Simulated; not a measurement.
# Single-point calculation, with input and output: MgTe

The run: single-point calculation of MgTe (P6₃mc, 4 atoms in the cell). Method and program: DFT PBE, scalar-relativistic, plane waves, PAW, no spin polarisation.

The structure derives from an entry of the Crystallography Open Database. Figures and captions count atoms from 1; the log counts them from 0 in places.

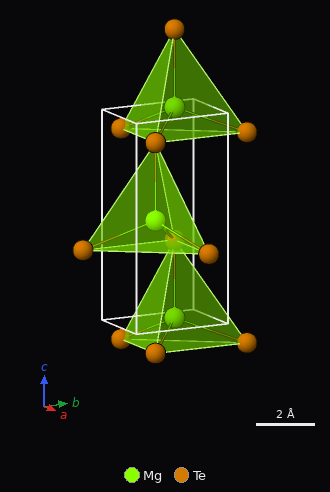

Fig. 1: The input geometry (polyhedral view of the cell of the calculation, seen slightly off an axis; polyhedra are completed across the faces of the cell).

## Input file
```yaml
crystal:
  lattice:
    - [4.5400020208, 0.0, 0.0]
    - [-2.2700010104, 3.9317570832, 0.0]
    - [0.0, 0.0, 7.395]
  atoms:
    - { symbol: Mg, position: [0.3333333333, 0.6666666667, 0.0] }
    - { symbol: Mg, position: [0.6666666667, 0.3333333333, 0.5] }
    - { symbol: Te, position: [0.3333333333, 0.6666666667, 0.37] }
    - { symbol: Te, position: [0.6666666667, 0.3333333333, 0.87] }
basis:
  ecutwfc: 420
kpoints:
  mp_grid: { grid: [6, 6, 4] }
hamiltonian:
  xc: pbe
scf:
  occupations: { method: gaussian, width: 0.1 }
output:
  forces: true
  stress: true
  eigenvalues: true
```

Machine: 4 threads of Arm Neoverse V1, 24 GiB of memory available, shared host.

Launched with:
```bash
dft run input.yaml --threads 4 --pin off --max-ram 9216MiB --backend cpu --events-out ev --progress --plain --runs-dir out
```

## The program's output
```
Engine: dft, aarch64-unknown-linux-gnu
Pseudopotentials: kind: paw
Pseudopotential: Mg, paw, valence charge 10, recommended cutoff 420 eV (normal), Mg.paw
Pseudopotential: Te, paw, valence charge 16, recommended cutoff 420 eV (normal), Te.paw
Functional definition: PBE
  parameter kappa = 0.804
  parameter beta = 0.06672455060314922
  exchange = pbe_x(kappa = kappa, mu = beta*pi^2/3)
  correlation = pbe_c(beta = beta)
Crystal: 4 atoms, lattice volume = 132.002 Å³
Basis set: ecut = 420 eV, 2575 PW (Γ), exchange–correlation on 64×64×100 points (8 copies of the dense FFT grid, shifted against one another)
Bands: 32, of which v1, the nominal top of the filled ones, is band 26 counted from 1 (25 counted from 0)
Symmetry: 12 space group operations
Space group: P63mc (ITA 186), of the structure as read, at distance tolerance 5.1e-5 Å
k-points: 21 of 144 (time reversal used)
Non-local potential: Mg, projectors of the file, l = 0: 3, l = 1: 2, l = 2: 1
Non-local potential: Te, projectors of the file, l = 0: 2, l = 1: 2, l = 2: 2, l = 3: 2
PAW form: soft (Blöchl's): semilocal exchange-correlation on the pseudo side does not see the compensation charge
PAW one-centre angular grid: Mg, 110 points (default); XC on 64 Gauss nodes
PAW one-centre angular grid: Te, 590 points (default); XC on 64 Gauss nodes
Initial density: superposition of atomic densities (neutral atoms: chi_scale 0, normalization atom), corrected by the library's trained network
Initial wavefunctions: pseudopotential atomic-orbital guess
Functional: x = pbe(κ = 0.804, μ = 0.2195149727645171), c = pbe(β = 0.06672455060314922)
SCF iter   1: F=—  HF=-17811.014204 eV  |F-HF|=—  |Δ(HF+E_count)|=         —  Δρ=7.88e-4  dr2=1.44e-3  ethr=1.77e-3  ⟨swp⟩=7.7  Hψ=3047  notcnv=0
preconditioner: auto → Resta (q_TF=auto, 2.336 Å⁻¹)  ε∞=3.2  [insulator: Δε(μ)=2.533 eV  Ē_g=8.642 eV  σ=0.100 eV  W_gap=1.00  n_scr=34 (ndim 8)  ℏωp=12.9 eV  f_vac=0.103  D(μ)=0.00/eV (n_scr^D=0)  ε∞_Penn≈3.2]
SCF iter   2: F=—  HF=-17811.011096 eV  |F-HF|=—  |Δ(HF+E_count)|=   3.11e-3  Δρ=5.37e-4  dr2=8.14e-4  ethr=2.78e-6  ⟨swp⟩=3.4  Hψ=1611  notcnv=0
SCF iter   3: F=—  HF=-17811.010933 eV  |F-HF|=—  |Δ(HF+E_count)|=   1.63e-4  Δρ=1.61e-4  dr2=3.88e-5  ethr=1.56e-6  ⟨swp⟩=3.0  Hψ=1141  notcnv=0
automatic band count: iteration 3 solves 31 bands in place of 32: the levels show a gap, and the empty bands left out lie too high to hold charge; the band table lists the bands solved (type scf.n_extra_bands for more)
SCF iter   4: F=—  HF=-17811.010958 eV  |F-HF|=—  |Δ(HF+E_count)|=   2.53e-5  Δρ=9.88e-5  dr2=1.22e-5  ethr=7.47e-8  ⟨swp⟩=2.0  Hψ=1015  notcnv=0
SCF iter   5: F=—  HF=-17811.010958 eV  |F-HF|=—  |Δ(HF+E_count)|=   5.58e-7  Δρ=3.30e-5  dr2=1.92e-6  ethr=2.35e-8  ⟨swp⟩=2.0  Hψ=1124  notcnv=0
SCF iter   6: F=-17811.010958 eV  HF=-17811.010958 eV  |F-HF|=2.15e-8  |Δ(HF+E_count)|=   1.83e-8  Δρ=4.96e-6  dr2=5.59e-8  ethr=1.92e-10  ⟨swp⟩=7.3  Hψ=3558  notcnv=0
SCF 1 converged in 6 iterations: F = -17811.010958 eV  dr2 = 5.59e-8
  greatest PAW one-centre occupation: 1.000 electrons in one spin orbital (limit 2), on the Mg atom at site 1 (counted from 0), in its partial waves of l = 0
```

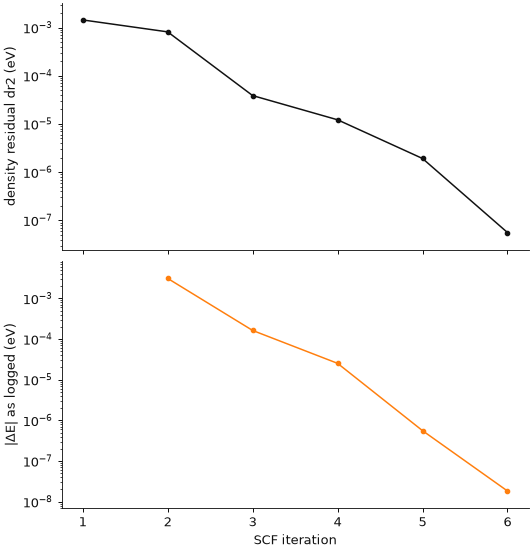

Fig. 2: Convergence of the self-consistent field: density residual dr2 and size of the energy change against the SCF iteration. The residual falls at every step.

```
SCF converged after 6 iterations
Free energy (F): -17811.010958 eV
Harris-Foulkes:  -17811.010958 eV  (|F-HF|=2.15e-8)
Internal energy: -17811.010958 eV  (E = F + TS)
E sigma→0 (E₀):  -17811.010958 eV
Fermi energy:    5.843414 eV
--- Per-component energies (eV) ---
  E_band       = -1325.130143
  E_kinetic    = 513.557049
  E_local      = -6580.695052  (includes V_loc(G=0)·N_el)
  E_nonlocal   = -428.128700
  E_hartree    = 3136.569099
  E_xc         = -306.923010
  E_vxc        = -283.620723  (∫ρ·V_xc dr)
  E_paw        = -9911.444267  (= ΣΔE_a)
  E_vpaw       = -819.399559  (= ΣTr[D̂ρ^β])
  E_aug_tail   = -0.000403  (compensation charges beyond the density's cutoff)
  E_ewald      = -4233.945673
  E_smearing   = -0.000000  (= −TS)
  E_closure    = 0.000000  (closes the sum)
  Σ components = -17811.010958   (vs F -17811.010958, Δ=0.00e0)
--- Forces (eV/Å), atoms counted from 1 ---
  atom   1  Mg    -0.00000000    -0.00000000    -0.21774148
  atom   2  Mg    -0.00000000     0.00000000    -0.21774148
  atom   3  Te    -0.00000000     0.00000000     0.21773779
  atom   4  Te    -0.00000000    -0.00000000     0.21773779
  max |Σ_I F_I| component: 7.38e-6 eV/Å
--- Stress (GPa, compression-positive) ---
        1.276797       0.000000       0.000000
        0.000000       1.276797       0.000000
        0.000000       0.000000       2.438799
  P = ⅓ Tr σ = 1.6641 GPa (16.641 kbar)
--- Band table (eV; the first three rows and the last of 21) ---
  k-point 0: bands = ["-70.5222", "-70.5222", "-37.2777", "-37.2777", "-37.2777", "-37.2777", "-37.2750", "-37.2749", "-30.5614", "-30.5610", "-30.5562", "-30.5562", "-30.5560", "-30.5560", "-30.5482", "-30.5482", "-30.5479", "-30.5479", "-5.7469", "-5.1092", "1.1808", "4.0728", "4.0728", "4.4767", "4.5705", "4.5705", "7.1136", "7.6213", "9.8815", "9.8815", "10.2651"]
  k-point 1: bands = ["-70.5222", "-70.5222", "-37.2777", "-37.2777", "-37.2777", "-37.2777", "-37.2750", "-37.2749", "-30.5613", "-30.5611", "-30.5561", "-30.5561", "-30.5560", "-30.5560", "-30.5481", "-30.5481", "-30.5479", "-30.5479", "-5.6665", "-5.2187", "1.5295", "3.6852", "4.1390", "4.1390", "4.4902", "4.4902", "7.7763", "7.8118", "9.9123", "9.9123", "10.0257"]
  k-point 2: bands = ["-70.5222", "-70.5222", "-37.2777", "-37.2777", "-37.2777", "-37.2777", "-37.2749", "-37.2749", "-30.5612", "-30.5612", "-30.5561", "-30.5561", "-30.5561", "-30.5561", "-30.5480", "-30.5480", "-30.5480", "-30.5480", "-5.4568", "-5.4568", "2.4586", "2.4586", "4.3076", "4.3076", "4.3076", "4.3076", "8.1113", "8.1113", "10.1386", "10.1386", "10.1386"]
  k-point 20: bands = ["-70.5222", "-70.5222", "-37.2778", "-37.2778", "-37.2778", "-37.2778", "-37.2749", "-37.2749", "-30.5608", "-30.5608", "-30.5563", "-30.5563", "-30.5561", "-30.5561", "-30.5479", "-30.5479", "-30.5478", "-30.5478", "-4.9644", "-4.9644", "1.5541", "1.5541", "2.5896", "2.5896", "3.8768", "3.8768", "8.4636", "8.4636", "9.6661", "9.6661", "11.2452"]
```

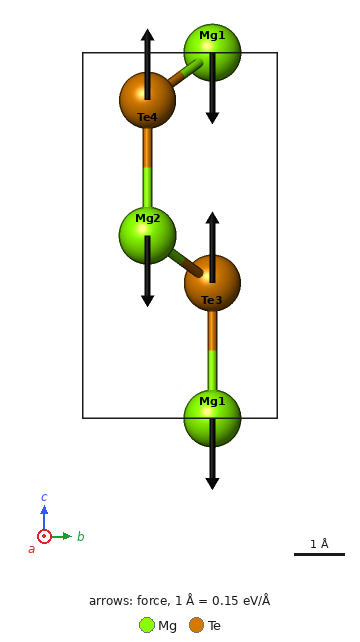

Fig. 3: Forces on the atoms as black arrows (ball-and-stick view of the cell of the calculation, along the a axis; atoms are numbered from 1 in the order of the input). The largest act on Mg1, Mg2 (0.22 eV/Å); Te3, Te4 (0.22 eV/Å). The geometry is not a stationary point of this energy.

## Key numbers

```tsv
quantity	value
outcome	converged
space group (tolerance 0.01 Å)	P6₃mc (186)
electrons treated	52
free energy	−17811.0110 eV
Fermi energy	5.843 eV
gap on the k-point mesh	2.54 eV
pressure	1.66 GPa
largest force (length of the vector)	0.218 eV/Å
wall time	2.2 s (CPU time 8.1 s)
peak memory	0.4 GiB
```
